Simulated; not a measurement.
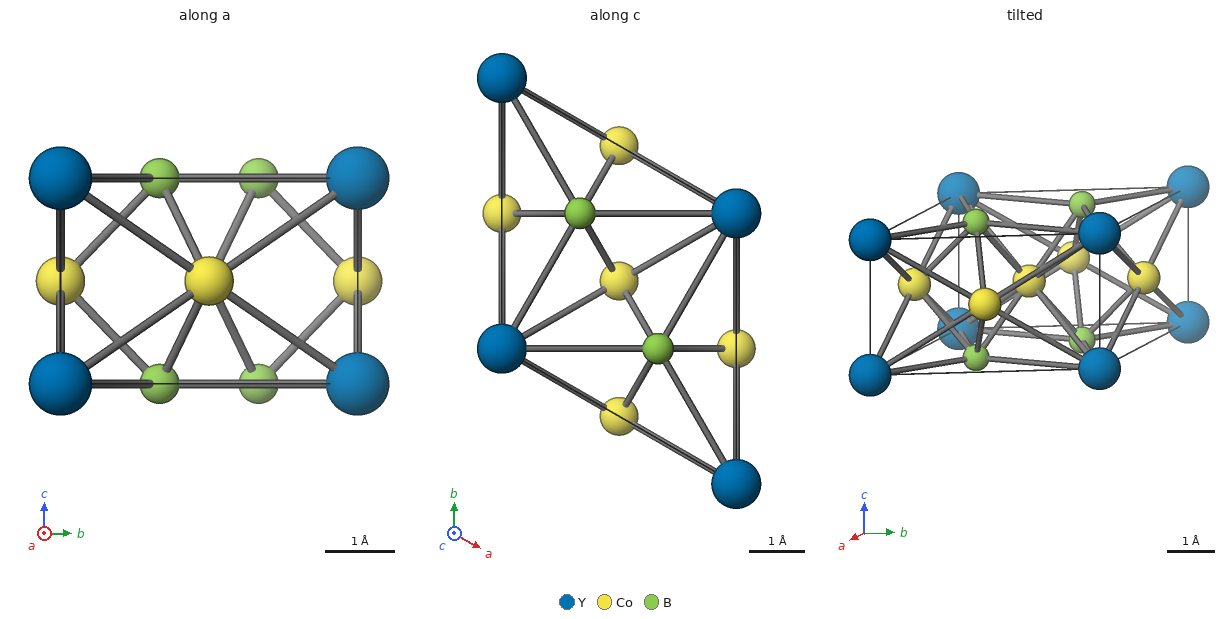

The image is a ball-and-stick drawing of a crystal, viewed along the a axis, along the c axis and slightly off an axis. The edges of the conventional unit cell are marked.

The box has a = 5.011 Å, b = 5.011 Å, c = 3.004 Å, α = 90.00°, β = 90.00°, γ = 120.00°.

Pairs joined by sticks: B–Co up to 2.63 Å, B–Y up to 3.56 Å, Co–Y up to 3.33 Å (cut-off distances).

Read off the composition.

Answer. YCo$_{3}$B$_{2}$. The cell holds 1 Y, 3 Co, 2 B, counting shared atoms by their share.

Identify the space group.

Answer. P6/mmm (No. 191), with Y on 1a, Co on 3g and B on 2c.

Which prototype does it follow?

Answer. CeCo₃B₂ type.

Describe the bonded network.

Answer. The bonds build a three-dimensional framework.

The structure comes from a structure as deposited in the Crystallography Open Database. It is drawn as it came out of a relaxation with the program, DFT PBE, scalar-relativistic, plane waves, PAW.

The PBE cell relaxation behind this (6 atoms in its input) needed 2.2 min (wall time) on one thread of Arm Neoverse V1, with a peak memory of 0.56 GiB. The host was shared, so the time is rough. The program was a development build.
